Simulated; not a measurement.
This input was run:

```
crystal:
  lattice:
    - [2.5928033935, 0.0, 0.0]
    - [0.0, 2.5928033935, 0.0]
    - [0.0, 0.0, 2.5928033935]
  atoms:
    - { symbol: Be, position: [0.0, 0.0, 0.0] }
    - { symbol: Co, position: [0.5, 0.5, 0.5], spin: 0.47 }
basis:
  ecutwfc: 420
kpoints:
  mp_grid: { grid: [16, 16, 16] }
  band_path:
    path:
      - [[0.0, 0.0, 0.0], [0.0, 0.5, 0.0], [0.5, 0.5, 0.0], [0.0, 0.0, 0.0], [0.5, 0.5, 0.5], [0.0, 0.5, 0.0]]
      - [[0.5, 0.5, 0.5], [0.5, 0.5, 0.0]]
    npoints: 14
hamiltonian:
  xc: pbesol
scf:
  occupations: { method: gaussian, width: 0.1 }
  n_extra_bands: 6
output:
  forces: true
  stress: true
  eigenvalues: true
  populations: true
  dos: { projected: true, de: 0.02, nscf_kmesh: { grid: [24, 24, 24] } }
  bader: true
  write_density: true
  write_potential: true
  elf: true
  volumetric_format: npy
magnetization:
  spin_polarized: true
```

Command:
```bash
dft run input.yaml --threads 1 --pin off --max-ram 2560MiB --backend cpu --events-out ev --progress --plain --runs-dir out
```

Predict the main features of the band structure and density of states. The path is Γ–X–M–Γ–R–X|R–M.

A metal: 3 spin-up and 3 spin-down bands cross the Fermi level along this path. Bands cross the Fermi level on every line of the path. The density of states at the Fermi level isn't well fixed here: it changes fast, and within 0.3 eV it runs from 0.92 to 3.6 per eV and cell. The two spin channels differ: the cell has a net moment of 0.4 μB, with spin up in the majority.

The cell is at −6 GPa in this functional.

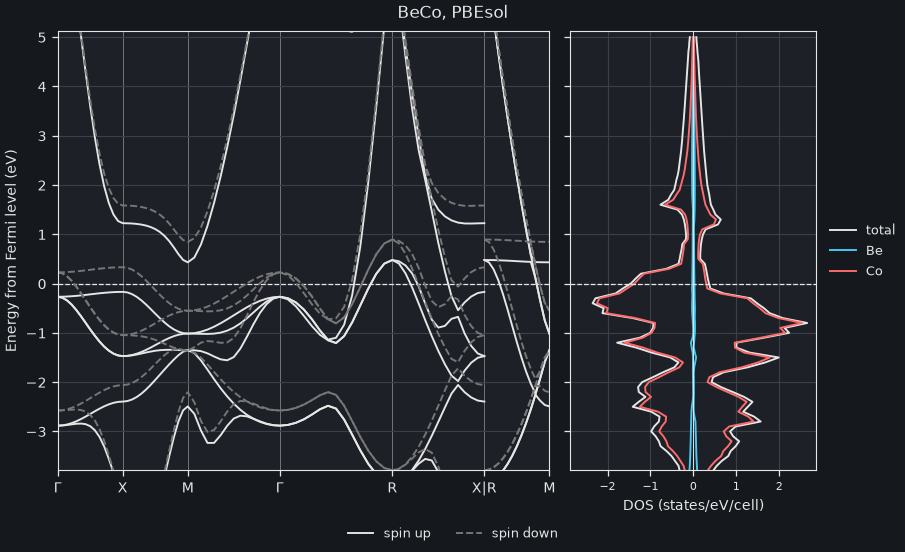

Band structure and density of states. Energies are counted from the Fermi level. The partial curves are projected on Löwdin-orthogonalised atomic shells; they sum to less than the total at higher energies, where shells without a projector contribute. Spin-down states are drawn negative.

Time and hardware: the PBEsol single point behind this (2 atoms in its input) needed 31 s on one thread of Arm Neoverse V1. The host was shared with other jobs. The program was a development build.
